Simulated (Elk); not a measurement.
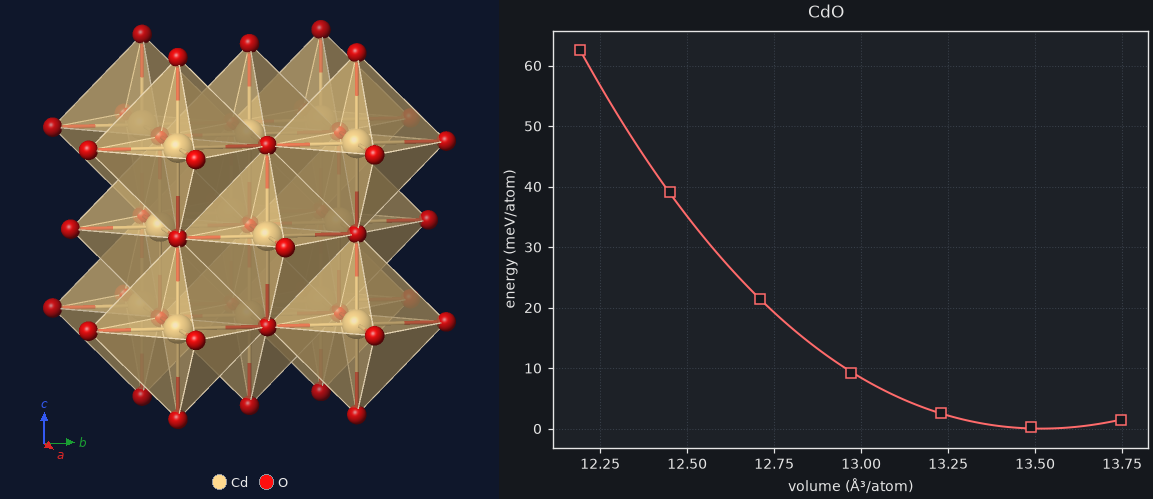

Method: all-electron LAPW DFT, no spin polarisation; energies at scaled volumes of the given cell, shape and fractions fixed, counted from the fit's minimum, third-order Birch-Murnaghan fit (Elk 11.2.3 (patched build)). Level: PBE.

| setting | value |
| --- | --- |
| k mesh | 10×10×10 |
| occupations | Fermi–Dirac |
| smearing width | 0.05 eV |
| potentials | APW+lo with extra local orbitals |
| program settings | rgkmax 8 |

Cell as given: a = 3.323 Å, b = 3.323 Å, c = 3.323 Å, α = 60.00°, β = 60.00°, γ = 60.00°; 2 atoms.

Caption: Energy against volume for CdO, space group Fm-3m (No. 225). The conventional cell is drawn beside the plot.

A third-order Birch–Murnaghan fit gives V0 = 13.52 Å³/atom, B0 = 126 GPa and B′ = 4.9. The energy is 62.58 meV/atom at volume 12.19 Å³/atom and 1.40 meV/atom at 13.75 Å³/atom; the lowest computed point is at volume 13.49 Å³/atom (0.21 meV/atom), in a single well.

Limits of the calculation: basis light for moduli.

Input of the run:
```
tasks
  0
  33
  43
  53

xctype
  20

rgkmax
  8.0

gmaxvr
  16.0

lmaxapw
  10

lmaxo
  8

nrmtscf
  1.5

nxlo
  2

lorbcnd
  .true.

nempty
  8

epspot
  1e-06

epsengy
  1e-05

maxscl
  120

stype
  3

swidth
  0.001837466

tforce
  .true.

plot3d
  0 0 0
  1 0 0
  0 1 0
  0 0 1
  17 17 17

tshift
  .false.

sppath
  './'

avec
  0.00000000000 4.43991152981 4.43991152981
  4.43991152981 0.00000000000 4.43991152981
  4.43991152981 4.43991152981 0.00000000000

atoms
  2
  'Cd.in'
  1
  0.0000000000 0.0000000000 0.0000000000   0.000 0.000 0.000
  'O.in'
  1
  0.5000000000 0.5000000000 0.5000000000   0.000 0.000 0.000

ngridk
  10 10 10
```

Launched with:
```bash
OMP_NUM_THREADS=4 elk
```

The PBE single point behind this (2 atoms in its input) needed 3 min (wall time) on 4 threads of Intel Xeon Platinum 8259CL (Skylake/Cascade Lake). The host was shared with other jobs.
